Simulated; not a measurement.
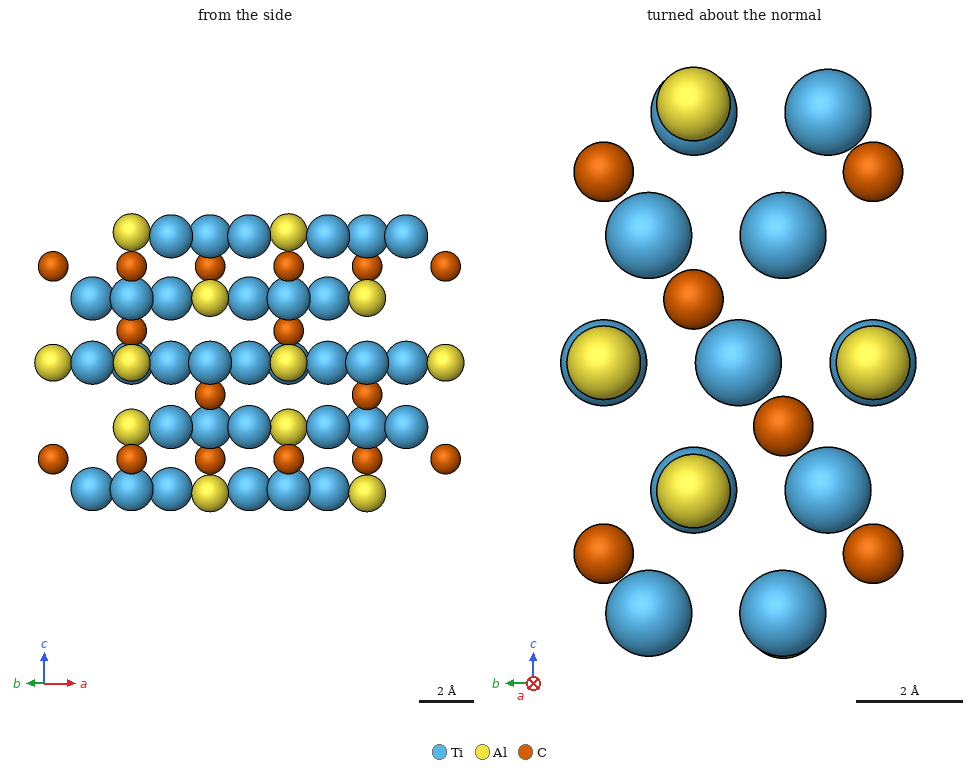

A spheres-only picture of a periodic slab, seen from the side and turned about the normal. The surface normal points up in side views; the vacuum is left out. 2×1 cells are drawn in the plane, with atoms at the edges repeated.

The cell holds 15 Ti, 5 Al, 4 C. The slab was cut from bulk Ti3AlC (Pm-3m).

Question: Name the terminations.

Answer: The top face ends in Al and Ti, the bottom face in Al and Ti. The two faces are alike.

Question: How thick is it?

Answer: About 10 Å from the lowest to the highest atom.

Question: State the number of planes and their content from above.

Answer: Nine planes: Ti3Al / C / Ti3Al / C / Ti3Al / C / Ti3Al / C / Ti3Al.

Question: Index the surface.

Answer: (1 1 1).

The structure comes from a structure listed in the Materials Project, from which, or from its relaxed cell, a slab was cut. The atoms were relaxed in a fixed cell with the program, DFT PBE, scalar-relativistic, plane waves, PAW.

The PBE relaxation behind this (24 atoms in its input) took 5.2 min of wall time on 2 threads of Intel Xeon at 2.5 GHz (Skylake/Cascade Lake), with a peak memory of 1.6 GiB. The host was shared with other jobs. The program was a development build.
